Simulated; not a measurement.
**Run report: Ir₁₆O, geometry relaxation (part 1 of 3)**

Ir₁₆O (slab, 17 atoms in the cell), computed with DFT PBE, scalar-relativistic, plane waves, PAW, no spin polarisation.

The structure derives from an entry of the Crystallography Open Database. The input holds or restrains some coordinates. Figures and captions count atoms from 1; the log counts them from 0 in places.

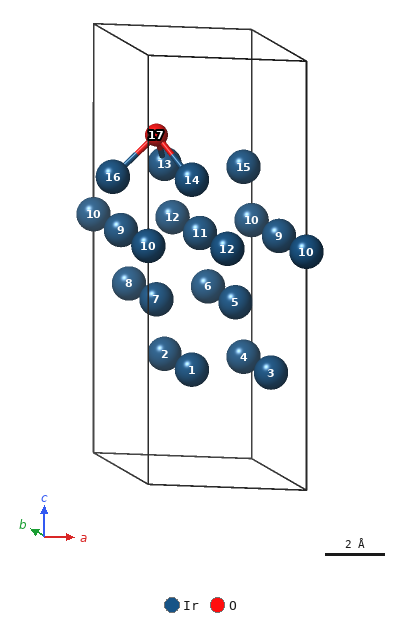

Figure 1. The structure as given in the input (ball-and-stick view of the cell of the calculation, with the vacuum cut short, seen slightly off an axis; atoms are numbered from 1 in the order of the input). An atom can appear more than once, as a periodic image.

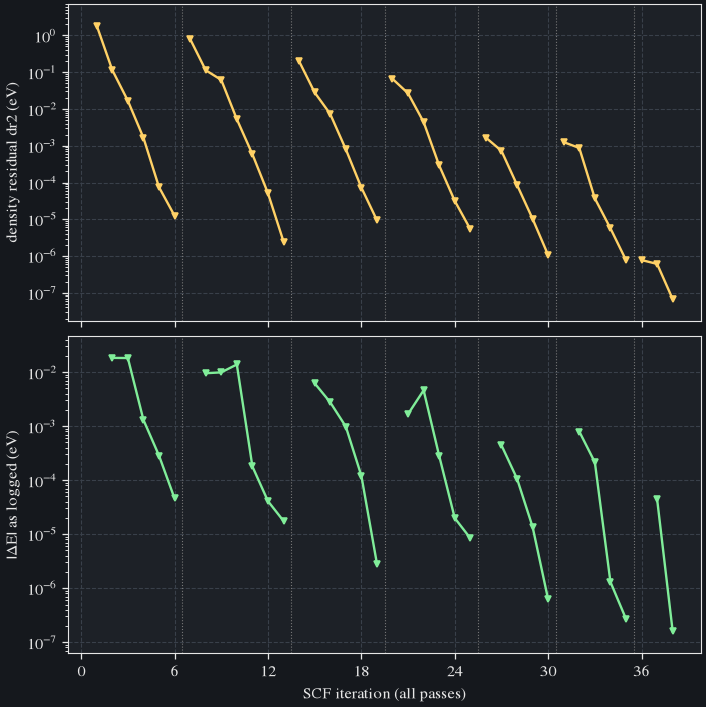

Figure 2. Convergence of the self-consistent field: density residual dr2 and size of the energy change against the SCF iteration. The dotted lines part the SCF passes of the relaxation: geometry steps, rejected trials and re-solves on a re-selected basis. The 7 passes take 3 to 7 iterations each, 38 in all.

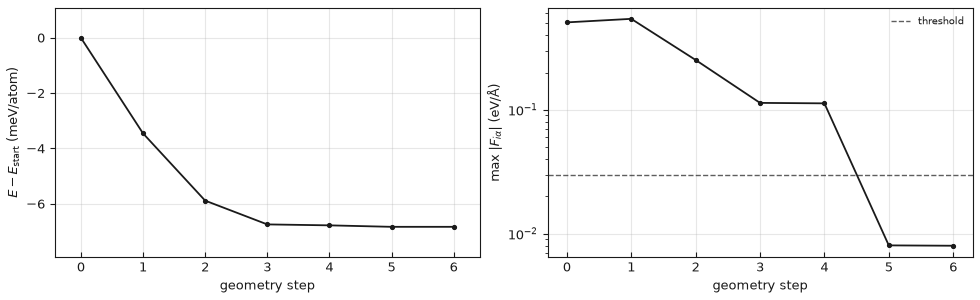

Figure 3. Progress of the restrained relaxation, step by step (the first geometry is step 0 here and step 1 in the log).

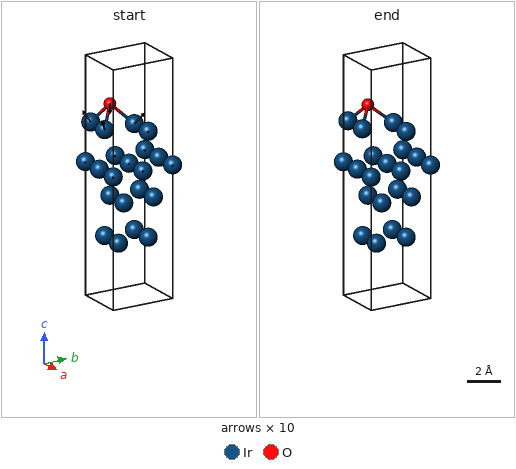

Figure 4. Before (left) and after (right) the restrained relaxation, at one scale (ball-and-stick view of the cell of the calculation, with the vacuum cut short, seen slightly off an axis). The black arrows give the displacements, magnified 10 times. The largest moves, 0.096 Å, are those of Ir13, Ir14 and Ir16. By element the largest moves are Ir 0.096 Å, O 0.068 Å. The lattice vectors keep their values. Among the contacts that change: Ir13–O17 2.072 → 2.045 Å. Among the angles that change: Ir13–O17–Ir14 82.7° → 88.7°. The energy falls by 6.8 meV per atom in 6 geometry steps. The largest force component left free by the constraints goes from 0.51 to 0.008 eV/Å. (Atoms are counted from 1 in the order of the input.)

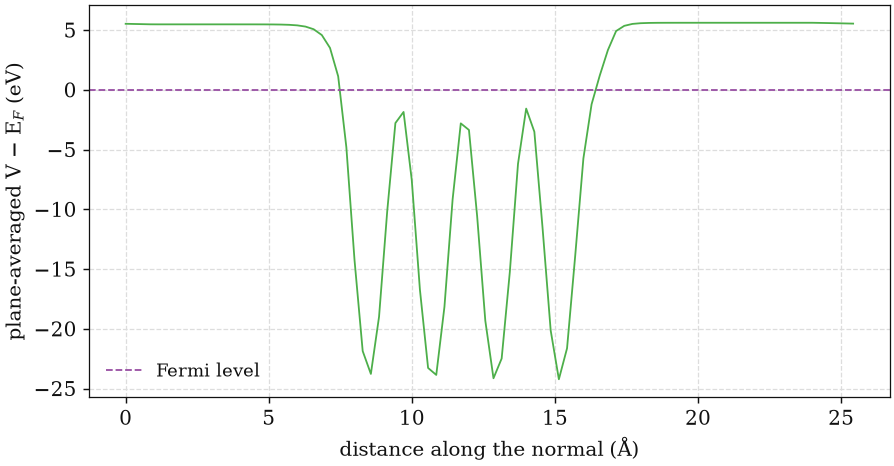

Figure 5. Plane average of the electrostatic potential energy of an electron across the cell, from the Fermi level. The vacuum level lies 5.61 eV above the Fermi level on the upper side and 5.48 eV on the lower.

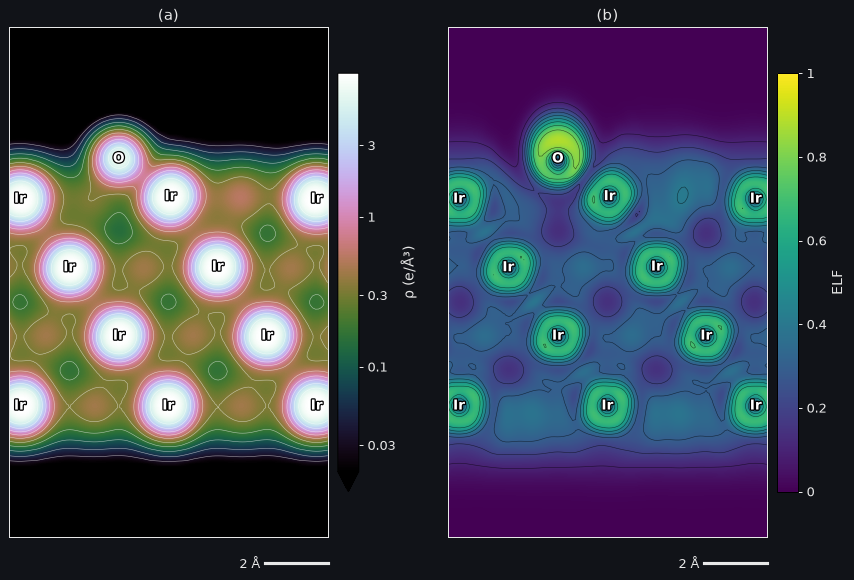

Figure 6. (a) valence pseudo-density; (b) ELF on the (110) plane of the calculation cell, a cut from vacuum to vacuum. Ir–O (2.04 Å): ρ is about 0.86 e/Å³ halfway; the ELF peaks at about 0.80 in the valence shell of O, 0.6 Å from its nucleus, and drops to about 0.20 between the two atoms (no shared pair; the contact is polar). The density dies away to nearly zero in the vacuum. The strong features right at Ir lie inside the PAW spheres (semicore, d or f shells) and say nothing about bonding. The plotted fields are those of the smooth pseudo-waves, so they aren't physical inside the PAW spheres.

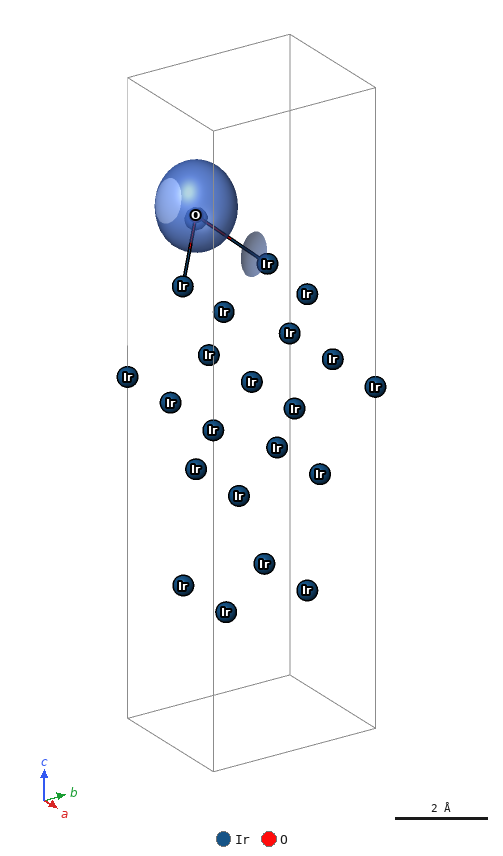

Figure 7. Isosurface of the ELF at 0.55 (blue), seen slightly off an axis. Core shells and regions of very low density are left out. Sticks mark near contacts. Values along some short contacts: Ir–O (2.04 Å): the ELF peaks at about 0.80 in the valence shell of O, 0.6 Å from its nucleus, and drops to about 0.20 between the two atoms (no shared pair; the contact is polar).

The input that produced these results follows, with the program's output.

Input:
```yaml
crystal:
  lattice:
    - [5.4739412006, 0.0, 0.0]
    - [-2.7369706003, 4.7405721385, 0.0]
    - [0.0, 0.0, 25.7041814117]
  atoms:
    - { symbol: Ir, position: [0.3333333333, 0.1666666667, 0.3306854968] }
    - { symbol: Ir, position: [0.3333333333, 0.6666666667, 0.3306854968] }
    - { symbol: Ir, position: [0.8333333333, 0.1666666667, 0.3306854968] }
    - { symbol: Ir, position: [0.8333333333, 0.6666666667, 0.3306854968] }
    - { symbol: Ir, position: [0.6666666667, 0.3333333333, 0.4176257148] }
    - { symbol: Ir, position: [0.6666666667, 0.8333333333, 0.4176257148] }
    - { symbol: Ir, position: [0.1666666667, 0.3333333333, 0.4176257148] }
    - { symbol: Ir, position: [0.1666666667, 0.8333333333, 0.4176257148] }
    - { symbol: Ir, position: [0.0, 0.5, 0.5031115216] }
    - { symbol: Ir, position: [0.0, 0.0, 0.5031115216] }
    - { symbol: Ir, position: [0.5, 0.5, 0.5031115216] }
    - { symbol: Ir, position: [0.5, 0.0, 0.5031115216] }
    - { symbol: Ir, position: [0.3333333333, 0.6666666667, 0.5884192647] }
    - { symbol: Ir, position: [0.3333333333, 0.1666666667, 0.5884192647] }
    - { symbol: Ir, position: [0.8333333333, 0.6666666667, 0.5884192647] }
    - { symbol: Ir, position: [0.8333333333, 0.1666666667, 0.5884192647] }
    - { symbol: O, position: [0.1666666667, 0.3333333333, 0.6405508607] }
basis:
  ecutwfc: 420
kpoints:
  mp_grid: { grid: [6, 6, 1] }
hamiltonian:
  xc: pbe
scf:
  occupations: { method: gaussian, width: 0.1 }
output:
  forces: true
  eigenvalues: true
  write_density: true
  write_potential: true
  elf: true
  volumetric_format: npy
relax:
  adjacent_minimum: "off"
  f_tol: 0.03
  max_steps: 70
  constraints: [{ sites: [0, 1, 2, 3, 4, 5, 6, 7] }]
efield:
  axis: 3
  dipole_correction: true
```

Run as:
```bash
dft run input.yaml --threads 4 --pin off --max-ram 10240MiB --backend cpu --events-out ev --progress --plain --runs-dir out
```

Log:
```
Engine: dft, x86_64-unknown-linux-gnu
Pseudopotentials: kind: paw
Pseudopotential: Ir, paw, valence charge 17, recommended cutoff 420 eV (normal), Ir.paw
Pseudopotential: O, paw, valence charge 6, recommended cutoff 420 eV (normal), O.paw
Functional definition: PBE
  parameter kappa = 0.804
  parameter beta = 0.06672455060314922
  exchange = pbe_x(kappa = kappa, mu = beta*pi^2/3)
  correlation = pbe_c(beta = beta)
Crystal: 17 atoms, lattice volume = 667.014 Å³
Basis set: ecut = 420 eV, 12991 PW (Γ), exchange–correlation on 80×80×360 points (8 copies of the dense FFT grid, shifted against one another)
Bands: 167, of which v1, the nominal top of the filled ones, is band 139 counted from 1 (138 counted from 0)
Symmetry: 6 space group operations
Space group: P3m1 (ITA 156), of the structure as read, at distance tolerance 8.7e-5 Å
k-points: 7 of 36 (time reversal used)
Non-local potential: Ir, projectors of the file, l = 0: 3, l = 1: 2, l = 2: 2, l = 3: 1
Non-local potential: O, projectors of the file, l = 0: 2, l = 1: 2, l = 2: 1
PAW form: soft (Blöchl's): semilocal exchange-correlation on the pseudo side does not see the compensation charge
PAW one-centre angular grid: Ir, 590 points (default); XC on 64 Gauss nodes
PAW one-centre angular grid: O, 110 points (default); XC on 64 Gauss nodes
Initial density: superposition of atomic densities (neutral atoms: chi_scale 0, normalization atom), corrected by the library's trained network
Initial wavefunctions: pseudopotential atomic-orbital guess
Functional: x = pbe(κ = 0.804, μ = 0.2195149727645171), c = pbe(β = 0.06672455060314922)
SCF iter   1: F=—  HF=-191524.251628 eV  |F-HF|=—  |Δ(HF+E_count)|=         —  Δρ=7.49e-3  dr2=1.84e0  ethr=1.77e-3  p=-0.056 e·Å  D=-1.51e-2 V/Å  ΔV_dip=0.39 eV  dr2_dipole=2.57e-1  V_vac-E_F(+/−)=5.60/5.22 eV  ⟨swp⟩=7.9  Hψ=5099  notcnv=0  defer=14
efield: sawtooth ramp at fractional position 0.9356 (placed from the atoms, in the widest stretch of the axis that holds none; the zero of the levels goes with the place), width 0.1000; the density the first Hamiltonian is built on has a dipole p = -0.056 e·Å; the dipole correction subtracts the counter field D = -1.51e-2 V/Å, which shifts the + side's vacuum level by +0.39 eV against the − side's; the planar-averaged density in the ramp window peaks in size at 2.1e-5 e/Å³
preconditioner: auto → LDOS  [metal: Δε(μ)=0.050 eV  Ē_g=6.352 eV  σ=0.100 eV  W_gap=0.27  n_scr=138 (ndim 8)  ℏωp=17.6 eV  f_vac=0.591  D(μ)=18.53/eV (n_scr^D=108)  β→1.0]
SCF iter   2: F=—  HF=-191524.233178 eV  |F-HF|=—  |Δ(HF+E_count)|=   1.84e-2  Δρ=3.28e-3  dr2=1.14e-1  ethr=6.63e-4  p=-0.038 e·Å  D=-1.03e-2 V/Å  ΔV_dip=0.27 eV  dr2_dipole=1.34e-2  V_vac-E_F(+/−)=5.75/5.49 eV  ⟨swp⟩=1.3  Hψ=1360  notcnv=0  defer=60
SCF iter   3: F=—  HF=-191524.214919 eV  |F-HF|=—  |Δ(HF+E_count)|=   1.83e-2  Δρ=1.03e-3  dr2=1.67e-2  ethr=4.12e-5  p=-0.040 e·Å  D=-1.07e-2 V/Å  ΔV_dip=0.28 eV  dr2_dipole=1.11e-3  V_vac-E_F(+/−)=5.76/5.48 eV  ⟨swp⟩=3.7  Hψ=2387  notcnv=0  defer=60
SCF iter   4: F=—  HF=-191524.213605 eV  |F-HF|=—  |Δ(HF+E_count)|=   1.31e-3  Δρ=2.96e-4  dr2=1.65e-3  ethr=6.00e-6  p=-0.039 e·Å  D=-1.07e-2 V/Å  ΔV_dip=0.27 eV  dr2_dipole=3.58e-5  V_vac-E_F(+/−)=5.76/5.49 eV  ⟨swp⟩=2.0  Hψ=1641  notcnv=0  defer=48
SCF iter   5: F=—  HF=-191524.213319 eV  |F-HF|=—  |Δ(HF+E_count)|=   2.86e-4  Δρ=8.54e-5  dr2=7.48e-5  ethr=5.93e-7  p=-0.039 e·Å  D=-1.05e-2 V/Å  ΔV_dip=0.27 eV  dr2_dipole=1.78e-6  V_vac-E_F(+/−)=5.76/5.49 eV  ⟨swp⟩=3.0  Hψ=2050  notcnv=0  defer=48
SCF iter   6: F=-191524.213363 eV  HF=-191524.213366 eV  |F-HF|=2.35e-6  |Δ(HF+E_count)|=   4.61e-5  Δρ=3.34e-5  dr2=1.25e-5  ethr=8.09e-9  p=-0.039 e·Å  D=-1.05e-2 V/Å  ΔV_dip=0.27 eV  dr2_dipole=4.01e-7  V_vac-E_F(+/−)=5.76/5.49 eV  ⟨swp⟩=25.1  Hψ=12767  notcnv=0
SCF 1 converged in 6 iterations: F = -191524.213363 eV  dr2 = 1.25e-5
  Residual-converged pass: ⟨swp⟩=1.0  Hψ=1197  notcnv=0  max |occ|·‖R‖ = 7.0e-9 eV (tolerance 1.0e-8 eV)  dr2=1.25e-5  dr2_onsite=2.23e-7  max |Δocc| = 9.4e-11
  greatest PAW one-centre occupation: 1.000 electrons in one spin orbital (limit 2), on the Ir atom at site 11 (counted from 0), in its partial waves of l = 0
relax step   1: F+E_penalty+E_count = -191524.21336316 eV  Δ(F+E_penalty+E_count) = +0.000e0 eV  max|allowed force component| = 5.081e-1 eV/Å  Δτ_max = 0.0000 Å  (6 SCF iters, dr2 threshold 2.25e-5 eV, accepted)
Initial density: handed on by an earlier stage of this run
Initial wavefunctions: those handed on with the density
iter 1 solved again at ethr=2.42e-4 eV; its pass at ethr=3.10e-3 eV (dr2=6.74e-1 eV) is discarded
```

A run of the PBE relaxation behind this (17 atoms in its input) took 2.1 min of wall time on 4 threads of AMD EPYC 7R13 (Zen 3), with a peak memory of 2.5 GiB. The host was shared, so the time is rough. The program was a development build.
